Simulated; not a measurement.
## Electronic structure of MgO2 in real space

The calculation's input:

```
crystal:
  lattice:
    - [4.82861247, 0.0, 0.0]
    - [0.0, 4.82861247, 0.0]
    - [0.0, 0.0, 4.82861247]
  atoms:
    - { symbol: Mg, position: [0.0, 0.0, 0.0] }
    - { symbol: Mg, position: [0.5, 0.0, 0.5] }
    - { symbol: Mg, position: [0.5, 0.5, 0.0] }
    - { symbol: Mg, position: [0.0, 0.5, 0.5] }
    - { symbol: O, position: [0.58942444, 0.91057556, 0.08942444] }
    - { symbol: O, position: [0.91057556, 0.08942444, 0.58942444] }
    - { symbol: O, position: [0.08942444, 0.58942444, 0.91057556] }
    - { symbol: O, position: [0.41057556, 0.41057556, 0.41057556] }
    - { symbol: O, position: [0.58942444, 0.58942444, 0.58942444] }
    - { symbol: O, position: [0.91057556, 0.41057556, 0.08942444] }
    - { symbol: O, position: [0.08942444, 0.91057556, 0.41057556] }
    - { symbol: O, position: [0.41057556, 0.08942444, 0.91057556] }
hamiltonian:
  xc: lda
  pseudopotentials: { kind: paw }
kpoints:
  mp_grid: { grid: [6, 6, 6] }
scf:
  occupations: { method: fermi_dirac, width: 0.05 }
output:
  forces: true
  stress: true
  eigenvalues: true
  write_density: true
  write_potential: true
  elf: true
  volumetric_format: npy
```

Launched as:

```sh
dft run input.yaml --threads 2 --pin off --max-ram 5120MiB --backend cpu --events-out ev --progress --plain --runs-dir out
```

Below, planes, directions and counts refer to the conventional cell (a = 4.83 Å, b = 4.83 Å, c = 4.83 Å, α = 90.00°, β = 90.00°, γ = 90.00°).

Space group Pa-3; a cell that goes back to a database of computed crystals (as listed there, or changed since), not necessarily the ambient phase; not relaxed (largest force 0.6 eV/Å); computed pressure about −6 GPa in this cell.

Method: Kohn-Sham DFT of a periodic cell, LDA, built-in PAW.

The density is the valence pseudo-density of a PAW calculation; it isn't the true density close to the nuclei.

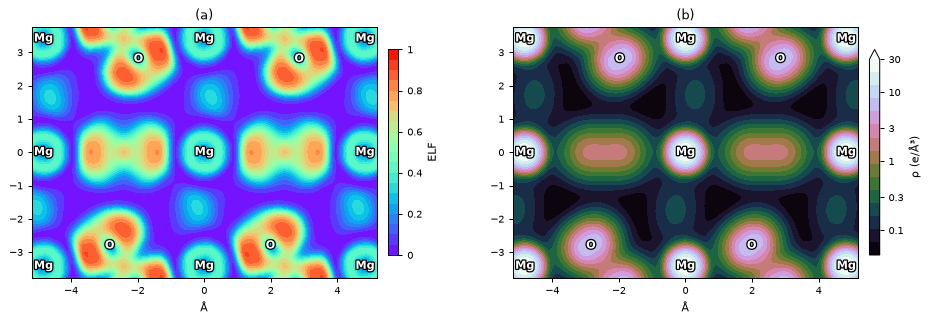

Figure 1. (a) ELF; (b) valence charge density (pseudo) on the (011) plane of the conventional cell.

### What do the fields say about this system?

The plane passes through Mg and O nuclei. Atoms just off the plane (O, 0.6 Å away) can leave unmarked features too. Mg–O (2.07 Å): ρ is about 0.37 e/Å³ halfway; the ELF peaks at about 0.90 in the valence shell of O, 0.8 Å from its nucleus, and is about 0.40 at the midpoint (a closed-shell, largely ionic contact). Between the atoms the lowest density in this plane is 0.04 e/Å³.

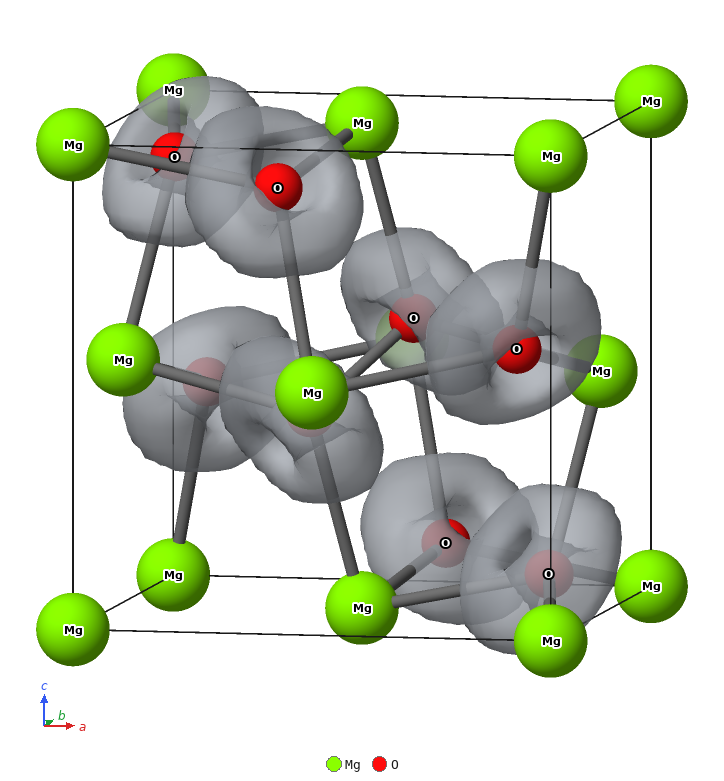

Figure 2. Isosurface of the electron localisation function at 0.75 (grey), seen slightly off an axis. Core shells and regions of very low density are left out. Sticks mark near contacts.

### What do the ELF domains correspond to?

At this value the surface marks out eight regions wrapped around O (the valence shell of each), counted in one cell of 12 atoms. Any copies at cell faces, edges or corners count once. Along the contacts the grid gives the following. O–O (1.50 Å): the ELF peaks at about 0.70 between the atoms.

### Metal or insulator at this level of theory?

It is gapped, with a Kohn–Sham gap of 3.8 eV on the k-point mesh, an upper bound to the gap of this method.

Timing: the LDA single point behind this (12 atoms in its input) took 3.5 s of wall time on 2 threads of Intel Xeon Platinum 8488C (Sapphire Rapids). The host was shared, and the program was a development build.
